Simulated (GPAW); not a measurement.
# W (Tungsten) (Im-3m) in GPAW: settings compared

The runs below take W (Tungsten) through equation of state, band structure, with PBEsol, PBE.

All numbers are computed with GPAW 26.7.0; they aren't measurements. Logs are shortened: lines on timing, memory, paths and dates and some standing lists are left out, and cuts for length are marked. The log counts tension as positive stress, the text compression.

## (1) Starting point

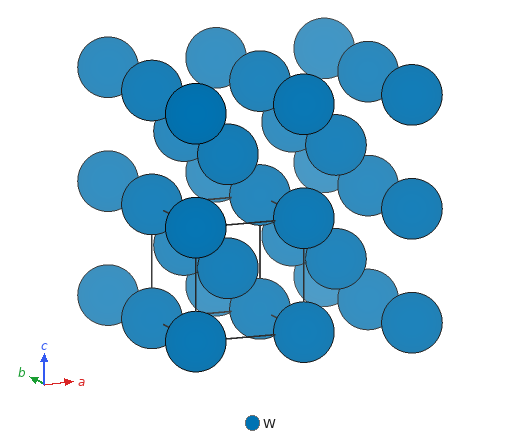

The structure, seen slightly off an axis (tungsten blue).

## (2) Equation of state, PBEsol

run.py reads:

```python
from ase import Atoms
from ase.eos import EquationOfState
from ase.io import Trajectory
from ase.units import GPa
from gpaw import GPAW, PW, setup_paths

setup_paths.insert(0, '.')

atoms = Atoms(['W'],
              cell=[[-1.582345, 1.582345, 1.582345],
                    [1.582345, -1.582345, 1.582345],
                    [1.582345, 1.582345, -1.582345]],
              scaled_positions=[[0.0, 0.0, 0.0]],
              pbc=True)

traj = Trajectory('eos.traj', 'w')
volumes, energies = [], []
for x in [0.94, 0.96, 0.98, 1.0, 1.02, 1.04, 1.06]:
    a = atoms.copy()
    a.set_cell(atoms.cell * x**(1 / 3), scale_atoms=True)
    calc = GPAW(mode=PW(600),
                xc='PBEsol',
                kpts={'size': (12, 12, 12), 'gamma': True},
                occupations={'name': 'fermi-dirac', 'width': 0.05},
                nbands=16,
                convergence={'density': 1e-05, 'energy': 1e-05},
                maxiter=150,
                txt=f'eos-{x:.2f}.txt')
    a.calc = calc
    energies.append(a.get_potential_energy(force_consistent=True))
    volumes.append(a.get_volume())
    p = -a.get_stress()[:3].mean() / GPa
    calc.write(f'eos-{x:.2f}.gpw')
    traj.write(a)
    print(f'{x:.2f} {volumes[-1]:10.4f} A^3 {energies[-1]:14.6f} eV {p:9.3f} GPa', flush=True)

v0, e0, B = EquationOfState(volumes, energies, eos='birchmurnaghan').fit()
print(f'V0 = {v0:.4f} A^3, E0 = {e0:.6f} eV, B0 = {B / GPa:.2f} GPa')
```

Potentials or basis: PAW data sets generated in the run's folder for this functional, pw.

On the command line:

```
gpaw-setup -f PBEsol W
OMP_NUM_THREADS=1 python run.py
```

Output:

```text
__  _  _
 | _ |_)|_||  |
 |__||  | ||/\| - 26.7.0

Input parameters:
  mode=PW(ecut=600.0),
  convergence={'density': 1e-05, 'energy': 1e-05},
  kpts=MonkhorstPack(size=(12, 12, 12), gamma=True),
  maxiter=150,
  nbands=16,
  occupations=Occupations(name='fermi-dirac', width=0.05),
  xc=XC(name='PBEsol')

Diagonalizing LCAO Hamiltonian
Converting LCAO to pw mode

       W

Atoms  # Å, Bohr magnetons
|   | symbol |        x |        y |        z |    initial magnetic moments |
|---|--------|----------|----------|----------|-----------------------------|
| 0 |      W | 0.000000 | 0.000000 | 0.000000 | ( 0.0000,  0.0000,  0.0000) |

Unit cell  # Å
| periodic |         x |         y |         z |  lengths |     angles |
|----------|-----------|-----------|-----------|----------|------------|
|      yes | -1.550043 |  1.550043 |  1.550043 | 2.684754 | 109.471221 |
|      yes |  1.550043 | -1.550043 |  1.550043 | 2.684754 | 109.471221 |
|      yes |  1.550043 |  1.550043 | -1.550043 | 2.684754 | 109.471221 |

Number of symmetries: 48
Symmetry operations  # r_c * U_cc + t_c -> r_c
|    | kind |            matrix            |
|----|------|------------------------------|
|  0 |  σ   |  1, 1, 1,  0, 0,-1,  0,-1, 0 |
|  1 |  C4  |  1, 1, 1,  0, 0,-1, -1, 0, 0 |
|  2 |  C2  |  1, 1, 1,  0,-1, 0,  0, 0,-1 |
|  3 |  S6  |  1, 1, 1,  0,-1, 0, -1, 0, 0 |
|  4 |  S6  |  1, 1, 1, -1, 0, 0,  0, 0,-1 |
|  5 |  C4  |  1, 1, 1, -1, 0, 0,  0,-1, 0 |
|  6 |  E   |  1, 0, 0,  0, 1, 0,  0, 0, 1 |
|  7 |  σ   |  1, 0, 0,  0, 1, 0, -1,-1,-1 |
|  8 |  σ   |  1, 0, 0,  0, 0, 1,  0, 1, 0 |
|  9 |  C3  |  1, 0, 0,  0, 0, 1, -1,-1,-1 |
| 10 |  C3  |  1, 0, 0, -1,-1,-1,  0, 1, 0 |
| 11 |  σ   |  1, 0, 0, -1,-1,-1,  0, 0, 1 |
| 12 |  σ   |  0, 1, 0,  1, 0, 0,  0, 0, 1 |
| 13 |  C2  |  0, 1, 0,  1, 0, 0, -1,-1,-1 |
| 14 |  C3  |  0, 1, 0,  0, 0, 1,  1, 0, 0 |
| 15 |  S4  |  0, 1, 0,  0, 0, 1, -1,-1,-1 |
| 16 |  S4  |  0, 1, 0, -1,-1,-1,  1, 0, 0 |
| 17 |  C3  |  0, 1, 0, -1,-1,-1,  0, 0, 1 |
| 18 |  C3  |  0, 0, 1,  1, 0, 0,  0, 1, 0 |
| 19 |  S4  |  0, 0, 1,  1, 0, 0, -1,-1,-1 |
| 20 |  σ   |  0, 0, 1,  0, 1, 0,  1, 0, 0 |
| 21 |  C3  |  0, 0, 1,  0, 1, 0, -1,-1,-1 |
| 22 |  C2  |  0, 0, 1, -1,-1,-1,  1, 0, 0 |
| 23 |  S4  |  0, 0, 1, -1,-1,-1,  0, 1, 0 |
| 24 |  C4  |  0, 0,-1,  1, 1, 1,  0,-1, 0 |
| 25 |  σ   |  0, 0,-1,  1, 1, 1, -1, 0, 0 |
| 26 |  S6  |  0, 0,-1,  0,-1, 0,  1, 1, 1 |
| 27 |  C2  |  0, 0,-1,  0,-1, 0, -1, 0, 0 |
| 28 |  C4  |  0, 0,-1, -1, 0, 0,  1, 1, 1 |
| 29 |  S6  |  0, 0,-1, -1, 0, 0,  0,-1, 0 |
| 30 |  S6  |  0,-1, 0,  1, 1, 1,  0, 0,-1 |
| 31 |  C4  |  0,-1, 0,  1, 1, 1, -1, 0, 0 |
| 32 |  C4  |  0,-1, 0,  0, 0,-1,  1, 1, 1 |
| 33 |  S6  |  0,-1, 0,  0, 0,-1, -1, 0, 0 |
| 34 |  σ   |  0,-1, 0, -1, 0, 0,  1, 1, 1 |
| 35 |  C2  |  0,-1, 0, -1, 0, 0,  0, 0,-1 |
| 36 |  C2  | -1, 0, 0,  1, 1, 1,  0, 0,-1 |
| 37 |  S6  | -1, 0, 0,  1, 1, 1,  0,-1, 0 |
| 38 |  S6  | -1, 0, 0,  0, 0,-1,  1, 1, 1 |
| 39 |  C2  | -1, 0, 0,  0, 0,-1,  0,-1, 0 |
| 40 |  C2  | -1, 0, 0,  0,-1, 0,  1, 1, 1 |
| 41 |  i   | -1, 0, 0,  0,-1, 0,  0, 0,-1 |
| 42 |  S4  | -1,-1,-1,  1, 0, 0,  0, 1, 0 |
| 43 |  C3  | -1,-1,-1,  1, 0, 0,  0, 0, 1 |
| 44 |  C3  | -1,-1,-1,  0, 1, 0,  1, 0, 0 |
| 45 |  σ   | -1,-1,-1,  0, 1, 0,  0, 0, 1 |
| 46 |  S4  | -1,-1,-1,  0, 0, 1,  1, 0, 0 |
| 47 |  C2  | -1,-1,-1,  0, 0, 1,  0, 1, 0 |

BZ-sampling:
  Number of BZ points: 1728
  Number of IBZ points: 72

  Monkhorst-Pack size: [12, 12, 12]
  Monkhorst-Pack shift: [0.041666666666666664, 0.041666666666666664, 0.041666666666666664]

K-points  # in reciprocal-cell coordinates
|     |                                coordinates |     weight |
|-----|--------------------------------------------|------------|
|   0 | ( -0.00000000,  -0.00000000,  -0.00000000) | 0.00057870 |
|   1 | (  0.08333333,  -0.00000000,  -0.00000000) | 0.00694444 |
|   2 | (  0.08333333,   0.08333333,  -0.08333333) | 0.00347222 |
|   3 | (  0.16666667,  -0.00000000,  -0.08333333) | 0.01388889 |
|   4 | (  0.16666667,  -0.00000000,  -0.00000000) | 0.00694444 |
|   5 | (  0.16666667,   0.08333333,  -0.08333333) | 0.01388889 |
|   6 | (  0.16666667,   0.16666667,  -0.16666667) | 0.00347222 |
|   7 | (  0.25000000,  -0.08333333,  -0.08333333) | 0.00462963 |
|   8 | (  0.25000000,  -0.00000000,  -0.08333333) | 0.02777778 |
|   9 | (  0.25000000,  -0.00000000,  -0.00000000) | 0.00694444 |
| ... |                                            |            |
|  71 | (  0.50000000,   0.50000000,   0.50000000) | 0.00057870 |

Plane wave coefficients: 531
Cutoff: 600.0 eV

Spin-components: 1 (collinear spins)
Bands:           16
Projectors:      6
Spin-degeneracy: 2
Datatype:        complex128

Parallelization:
  kpt:    1
  domain: 1
  band:   1

Density:
  Valence electrons: 14.0
  Components: 1
  Grid points: [16 16 16]
  Charge: 0.0  # |e|

Potential:
  Grid points: [16 16 16]

species:
  W:
    name:    Tungsten
    Z:       74.0
    valence: 14
    core:    60
    charge:  0.0  # [|e|]
    compensation charges:
      type: gauss
      rc: 0.40  # [Å]
      lmax: 2
    cutoffs:
      filter: 2.36  # [Å]
      core: 3.02  # [Å]
    projectors
    | kind |    occ | energy [eV] | rcut [Å] |
    |------|--------|-------------|----------|
    |   5s |  2.000 |     -78.864 |    1.344 |
    |   6s |  2.000 |      -5.730 |    1.344 |
    |   5p |  6.000 |     -43.252 |    1.355 |
    |   6p |  0.000 |      -1.338 |    1.355 |
    |   5d |  4.000 |      -4.526 |    1.228 |
    |    d |        |      22.686 |    1.228 |

    Using partial waves for W as LCAO basis

Reference energy: -438642.771174  # eV

eigensolver:
  PPCG
  Converge bands: occupied
  niter=2

density mixing:
  MSR1-Mixer
  Pratt-step length: 0.05
  Maximum mixing coefficient: 0.75
  Old densities: 10
  SVD Regularization: 0.005
  Good broyden scale: 1.0
  Trust region scale: 1.0
  Backstep threshold: 4.0
  History deletion threshold: 6.0
  Fourier metric: weight=20.0, sigma=0.015

occupation numbers:
  Fermi-Dirac:
    width: 0.0500  # eV

poisson solver:
  ecut: 4800.0  # eV

xc functional:
  name: PBEsol with 2 nearest neighbor stencil

convergence criteria:
- Maximum integral of absolute [dens]ity change: 1e-05 electrons / valence electron
- Maximum [total energy] change in last 3 cyles: 1e-05 eV / valence electron
- Maximum integral of absolute [eigenst]ate change: 4e-08 eV^2 / valence electron
maximum number of iterations: 150

SCF iterations
|iter     | |      energy | eigst |  dens |
|---------|-|-------------|-------|-------|
|iter:   1| |  -12.599453 | -0.10 |       |
|iter:   2| |  -12.562683 | -3.33 | -1.24 |
|iter:   3| |  -12.374495 | -2.26 | -1.27 |
|iter:   4| |  -12.376601 | -4.06 | -2.00 |
|iter:   5| |  -12.377460 | -5.06 | -2.36 |
|iter:   6| |  -12.377464 | -7.09 | -3.89 |
|iter:   7| |  -12.377465c| -8.60c| -4.20 |
|iter:   8| |  -12.377465c| -9.31c| -5.33c|

Converged in 8 steps
Energy contributions relative to reference atoms: (reference = -438642.771174)

Energy contributions:
  Kinetic:          14.680735
  Coulomb:         -14.901111
  Zero:             -0.037713
  External:          0.000000
  Xc:              -12.116740
  Entropy:          -0.005270
  Spinorbit:         0.000000
  ----------------------------
  Free energy:     -12.380100
  Extrapolated:    -12.377465

dipole moment: (-5.788653, -5.788653, -5.788653)  # |e|*Ang

Fermi level: 15.556
Eigenvalues  # (at kpt = [-0.000, -0.000, -0.000])
| band index |      eig [eV] | occ [0-2] |
|------------|---------------|-----------|
|          0 |       -58.280 |     2.000 |
|          1 |       -21.999 |     2.000 |
|          2 |       -21.999 |     2.000 |
|          3 |       -21.999 |     2.000 |
|          4 |         5.647 |     2.000 |
|          5 |        14.239 |     2.000 |
[... 8 lines left out ...]
|         14 |        43.455 |     0.000 |
|         15 |        47.057 |     0.000 |

No gap
No difference between direct/indirect transitions

Stress tensor  # eV/Ang^3
|         x |         y |         z |
|-----------|-----------|-----------|
| -0.112263 |  0.000000 |  0.000000 |
|  0.000000 | -0.112263 |  0.000000 |
|  0.000000 |  0.000000 | -0.112263 |

# Writing to eos-0.94.gpw (mode='')
```

Run time: 53 s. Hardware: 1 thread of Intel Xeon Platinum 8488C (Sapphire Rapids), shared host; peak memory 0.2 GiB.

Results:

| Quantity | Value |
| --- | --- |
| Equilibrium volume | 15.68 Å³/atom |
| Bulk modulus | 318 GPa |
| Pressure derivative of the bulk modulus | 3.8 |

Energy against volume, from the lowest point:
| volume (Å³/atom) | energy (meV/atom) |
| --- | --- |
| 14.897 | 40.97 |
| 15.214 | 13.14 |
| 15.531 | 0.00 |
| 15.848 | 0.18 |
| 16.165 | 12.47 |
| 16.482 | 35.74 |
| 16.798 | 68.96 |

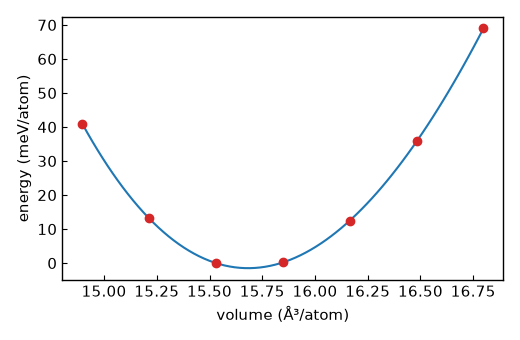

Energy against volume with the fitted curve.

(Part 1 of 2 ends here.)
